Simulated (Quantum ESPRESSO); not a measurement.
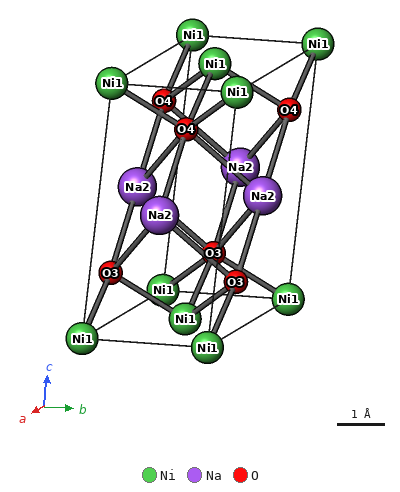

**Figure 1.** The structure (ball-and-stick view of the cell 2 times as large as that of the calculation, set on its symmetry axes, seen slightly off an axis; atoms are numbered from 1 in the order of the input).

## Electronic-structure run of NaNiO₂ (part 1 of 2)

System: NaNiO₂ (C2/m, 4 atoms in the cell).
Method: Kohn-Sham DFT of a periodic cell, r2SCAN, SG15 PBE 1.2, spin-polarised (Quantum ESPRESSO 7.5).

The structure derives from an entry of the Crystallography Open Database.

Output:
```
This program is part of the open-source Quantum ESPRESSO suite
     for quantum simulation of materials; please cite
         "P. Giannozzi et al., J. Phys.:Condens. Matter 21 395502 (2009);
         "P. Giannozzi et al., J. Phys.:Condens. Matter 29 465901 (2017);
         "P. Giannozzi et al., J. Chem. Phys. 152 154105 (2020);
          URL
     in publications or presentations arising from this work. More details at

     IMPORTANT: XC functional enforced from input :
     Exchange-correlation= R2SCAN
                           (   0   0   0   0   0 497 498)
     Any further DFT definition will be discarded
     Please, verify this is what you really want

     K-points division:     npool     =       2
     Subspace diagonalization in iterative solution of the eigenvalue problem:
     a serial algorithm will be used

     G-vector sticks info
     --------------------
     sticks:   dense  smooth     PW     G-vecs:    dense   smooth      PW
     Sum         763     763    233                29959    29959    5113

     Using Slab Decomposition

     bravais-lattice index     =            0
     lattice parameter (alat)  =       8.0000  a.u.
     unit-cell volume          =     269.3142 (a.u.)^3
     number of atoms/cell      =            4
     number of atomic types    =            3
     number of electrons       =        39.00
     number of Kohn-Sham states=           31
     kinetic-energy cutoff     =      88.0000  Ry
     charge density cutoff     =     352.0000  Ry
     scf convergence threshold =      1.0E-08
     mixing beta               =       0.3000
     number of iterations used =            8  plain     mixing
     Exchange-correlation= R2SCAN
                           (   0   0   0   0   0 497 498)

     celldm(1)=   8.000000  celldm(2)=   0.000000  celldm(3)=   0.000000
     celldm(4)=   0.000000  celldm(5)=   0.000000  celldm(6)=   0.000000

     crystal axes: (cart. coord. in units of alat)
               a(1) = (   0.629515  -0.337789   0.000000 )
               a(2) = (   0.629515   0.337789   0.000000 )
               a(3) = (  -0.462430   0.000000   1.236825 )

     reciprocal axes: (cart. coord. in units 2 pi/alat)
               b(1) = (  0.794262 -1.480216  0.296962 )
               b(2) = (  0.794262  1.480216  0.296962 )
               b(3) = ( -0.000000  0.000000  0.808522 )

     PseudoPot. # 1 for Ni read from file:
     Ni_ONCV_PBE-1.2.upf
     Pseudo is Norm-conserving, Zval = 18.0
     Generated using ONCVPSP code by D. R. Hamann
     Using radial grid of  602 points,  6 beta functions with:
                l(1) =   0
                l(2) =   0
                l(3) =   1
                l(4) =   1
                l(5) =   2
                l(6) =   2

     PseudoPot. # 2 for Na read from file:
     Na_ONCV_PBE-1.2.upf
     Pseudo is Norm-conserving, Zval =  9.0
     Generated using ONCVPSP code by D. R. Hamann
     Using radial grid of  602 points,  4 beta functions with:
                l(1) =   0
                l(2) =   0
                l(3) =   1
                l(4) =   1

     PseudoPot. # 3 for O  read from file:
     O_ONCV_PBE-1.2.upf
     Pseudo is Norm-conserving, Zval =  6.0
     Generated using ONCVPSP code by D. R. Hamann
     Using radial grid of  602 points,  4 beta functions with:
                l(1) =   0
                l(2) =   0
                l(3) =   1
                l(4) =   1

     atomic species   valence    mass     pseudopotential
     Ni               18.00    58.69340     Ni( 1.00)
     Na                9.00    22.98980     Na( 1.00)
     O                 6.00    15.99900     O ( 1.00)

     Starting magnetic structure
     atomic species   magnetization
     Ni              0.056
     Na              0.000
     O               0.000

     No symmetry found

   Cartesian axes

     site n.     atom                  positions (alat units)
         1        Ni     tau(   1) = (   0.0000000   0.0000000   0.0000000  )
         2        Na     tau(   2) = (   0.3983000   0.0000000   0.6184126  )
         3        O      tau(   3) = (   0.8142215  -0.0000000   0.2535492  )
         4        O      tau(   4) = (  -0.0176215  -0.0000000   0.9832760  )

     number of k points=    56  Fermi-Dirac smearing, width (Ry)=  0.0037
                       cart. coord. in units 2pi/alat
        k(    1) = (   0.0000000   0.0000000   0.0000000), wk =   0.0092593
        k(    2) = (   0.0000000   0.0000000   0.2695072), wk =   0.0185185
        k(    3) = (   0.1323770   0.2467027   0.0494937), wk =   0.0185185
        k(    4) = (   0.1323770   0.2467027   0.3190010), wk =   0.0185185
        k(    5) = (   0.1323770   0.2467027  -0.2200135), wk =   0.0185185
        k(    6) = (   0.2647541   0.4934053   0.0989875), wk =   0.0185185
        k(    7) = (   0.2647541   0.4934053   0.3684947), wk =   0.0185185
        k(    8) = (   0.2647541   0.4934053  -0.1705197), wk =   0.0185185
        k(    9) = (  -0.3971311  -0.7401080  -0.1484812), wk =   0.0092593
        k(   10) = (  -0.3971311  -0.7401080   0.1210260), wk =   0.0185185
        k(   11) = (   0.1323770  -0.2467027   0.0494937), wk =   0.0185185
        k(   12) = (   0.1323770  -0.2467027   0.3190010), wk =   0.0185185
        k(   13) = (   0.1323770  -0.2467027  -0.2200135), wk =   0.0185185
        k(   14) = (   0.2647541   0.0000000   0.0989875), wk =   0.0185185
        k(   15) = (   0.2647541   0.0000000   0.3684947), wk =   0.0185185
        k(   16) = (   0.2647541   0.0000000  -0.1705197), wk =   0.0185185
        k(   17) = (   0.3971311   0.2467027   0.1484812), wk =   0.0185185
        k(   18) = (   0.3971311   0.2467027   0.4179885), wk =   0.0185185
        k(   19) = (   0.3971311   0.2467027  -0.1210260), wk =   0.0185185
        k(   20) = (  -0.2647541  -0.9868106  -0.0989875), wk =   0.0185185
        k(   21) = (  -0.2647541  -0.9868106   0.1705197), wk =   0.0185185
        k(   22) = (  -0.2647541  -0.9868106  -0.3684947), wk =   0.0185185
        k(   23) = (  -0.1323770  -0.7401080  -0.0494937), wk =   0.0185185
        k(   24) = (  -0.1323770  -0.7401080   0.2200135), wk =   0.0185185
        k(   25) = (  -0.1323770  -0.7401080  -0.3190010), wk =   0.0185185
        k(   26) = (   0.0000000  -0.4934053   0.0000000), wk =   0.0185185
        k(   27) = (   0.0000000  -0.4934053   0.2695072), wk =   0.0185185
        k(   28) = (   0.0000000  -0.4934053  -0.2695072), wk =   0.0185185
        k(   29) = (   0.2647541  -0.4934053   0.0989875), wk =   0.0185185
        k(   30) = (   0.2647541  -0.4934053   0.3684947), wk =   0.0185185
        k(   31) = (   0.2647541  -0.4934053  -0.1705197), wk =   0.0185185
        k(   32) = (   0.3971311  -0.2467027   0.1484812), wk =   0.0185185
        k(   33) = (   0.3971311  -0.2467027   0.4179885), wk =   0.0185185
        k(   34) = (   0.3971311  -0.2467027  -0.1210260), wk =   0.0185185
        k(   35) = (   0.5295082   0.0000000   0.1979750), wk =   0.0185185
        k(   36) = (   0.5295082   0.0000000   0.4674822), wk =   0.0185185
        k(   37) = (   0.5295082   0.0000000  -0.0715323), wk =   0.0185185
        k(   38) = (  -0.1323770  -1.2335133  -0.0494937), wk =   0.0185185
        k(   39) = (  -0.1323770  -1.2335133   0.2200135), wk =   0.0185185
        k(   40) = (  -0.1323770  -1.2335133  -0.3190010), wk =   0.0185185
        k(   41) = (  -0.0000000  -0.9868106  -0.0000000), wk =   0.0185185
        k(   42) = (  -0.0000000  -0.9868106   0.2695072), wk =   0.0185185
        k(   43) = (  -0.0000000  -0.9868106  -0.2695072), wk =   0.0185185
        k(   44) = (   0.1323770  -0.7401080   0.0494937), wk =   0.0185185
        k(   45) = (   0.1323770  -0.7401080   0.3190010), wk =   0.0185185
        k(   46) = (   0.1323770  -0.7401080  -0.2200135), wk =   0.0185185
        k(   47) = (  -0.3971311   0.7401080  -0.1484812), wk =   0.0092593
        k(   48) = (  -0.3971311   0.7401080   0.1210260), wk =   0.0185185
        k(   49) = (  -0.2647541   0.9868106  -0.0989875), wk =   0.0185185
        k(   50) = (  -0.2647541   0.9868106   0.1705197), wk =   0.0185185
        k(   51) = (  -0.2647541   0.9868106  -0.3684947), wk =   0.0185185
        k(   52) = (  -0.1323770   1.2335133  -0.0494937), wk =   0.0185185
        k(   53) = (  -0.1323770   1.2335133   0.2200135), wk =   0.0185185
        k(   54) = (  -0.1323770   1.2335133  -0.3190010), wk =   0.0185185
        k(   55) = (  -0.7942622   0.0000000  -0.2969625), wk =   0.0092593
        k(   56) = (  -0.7942622   0.0000000  -0.0274552), wk =   0.0185185

     Dense  grid:    29959 G-vectors     FFT dimensions: (  36,  36,  64)

     WARNING: libxc functional with ID  497 depends
      on external parameters: check the user_guide of
      QE if you need to modify them or to check their
      default values.

     WARNING: libxc functional with ID  498 depends
      on external parameters: check the user_guide of
      QE if you need to modify them or to check their
      default values.
     Generating pointlists ...
     new r_m :   0.1902 (alat units)  1.5212 (a.u.) for type    1
     new r_m :   0.2232 (alat units)  1.7858 (a.u.) for type    2
     new r_m :   0.1902 (alat units)  1.5212 (a.u.) for type    3

     Initial potential from superposition of free atoms

     starting charge      38.8299, renormalised to      39.0000
     Starting wfcs are random

     Self-consistent Calculation

     iteration #  1     ecut=    88.00 Ry     beta= 0.30
     Davidson diagonalization with overlap
     ethr =  1.00E-02,  avg # of iterations =  9.4

     total energy              =    -457.25441630 Ry
     estimated scf accuracy    <      36.43853429 Ry

     total magnetization       =     1.00 Bohr mag/cell
     absolute magnetization    =     1.02 Bohr mag/cell

     iteration #  2     ecut=    88.00 Ry     beta= 0.30
     Davidson diagonalization with overlap
     ethr =  1.00E-02,  avg # of iterations =  1.0

     total energy              =    -457.33834275 Ry
     estimated scf accuracy    <      13.97029722 Ry

     total magnetization       =     0.98 Bohr mag/cell
     absolute magnetization    =     0.99 Bohr mag/cell

     iteration #  3     ecut=    88.00 Ry     beta= 0.30
     Davidson diagonalization with overlap
     ethr =  1.00E-02,  avg # of iterations =  1.0

     total energy              =    -457.49895011 Ry
     estimated scf accuracy    <       8.42939976 Ry

     total magnetization       =     1.04 Bohr mag/cell
     absolute magnetization    =     1.07 Bohr mag/cell

     iteration #  4     ecut=    88.00 Ry     beta= 0.30
     Davidson diagonalization with overlap
     ethr =  1.00E-02,  avg # of iterations =  1.0

     total energy              =    -457.58429413 Ry
     estimated scf accuracy    <       0.15366401 Ry

     total magnetization       =     1.00 Bohr mag/cell
     absolute magnetization    =     1.06 Bohr mag/cell

     iteration #  5     ecut=    88.00 Ry     beta= 0.30
     Davidson diagonalization with overlap
     ethr =  3.94E-04,  avg # of iterations =  1.0

     total energy              =    -457.59095523 Ry
     estimated scf accuracy    <       0.01241191 Ry

     total magnetization       =     1.00 Bohr mag/cell
     absolute magnetization    =     1.07 Bohr mag/cell

     iteration #  6     ecut=    88.00 Ry     beta= 0.30
     Davidson diagonalization with overlap
     ethr =  3.18E-05,  avg # of iterations =  1.2

     total energy              =    -457.59185577 Ry
     estimated scf accuracy    <       0.00637559 Ry

     total magnetization       =     1.00 Bohr mag/cell
     absolute magnetization    =     1.08 Bohr mag/cell

     iteration #  7     ecut=    88.00 Ry     beta= 0.30
     Davidson diagonalization with overlap
     ethr =  1.63E-05,  avg # of iterations =  1.0

     total energy              =    -457.59226861 Ry
     estimated scf accuracy    <       0.00102391 Ry

     total magnetization       =     1.00 Bohr mag/cell
     absolute magnetization    =     1.11 Bohr mag/cell

     iteration #  8     ecut=    88.00 Ry     beta= 0.30
     Davidson diagonalization with overlap
     ethr =  2.63E-06,  avg # of iterations =  1.9

     total energy              =    -457.59224847 Ry
     estimated scf accuracy    <       0.00158561 Ry

     total magnetization       =     1.00 Bohr mag/cell
     absolute magnetization    =     1.12 Bohr mag/cell

     iteration #  9     ecut=    88.00 Ry     beta= 0.30
     Davidson diagonalization with overlap
     ethr =  2.63E-06,  avg # of iterations =  1.1

     total energy              =    -457.59235576 Ry
     estimated scf accuracy    <       0.00024154 Ry

     total magnetization       =     1.00 Bohr mag/cell
     absolute magnetization    =     1.14 Bohr mag/cell

     iteration # 10     ecut=    88.00 Ry     beta= 0.30
     Davidson diagonalization with overlap
     ethr =  6.19E-07,  avg # of iterations =  1.0

     total energy              =    -457.59236911 Ry
     estimated scf accuracy    <       0.00012363 Ry

     total magnetization       =     1.00 Bohr mag/cell
     absolute magnetization    =     1.14 Bohr mag/cell

     iteration # 11     ecut=    88.00 Ry     beta= 0.30
     Davidson diagonalization with overlap
     ethr =  3.17E-07,  avg # of iterations =  1.0

     total energy              =    -457.59237588 Ry
     estimated scf accuracy    <       0.00007008 Ry
```

Run time: the r2SCAN band structure behind this (4 atoms in its input) needed 21 min on 2 MPI ranks of Intel Xeon at 2.5 GHz (Skylake/Cascade Lake). The host was shared with other jobs.
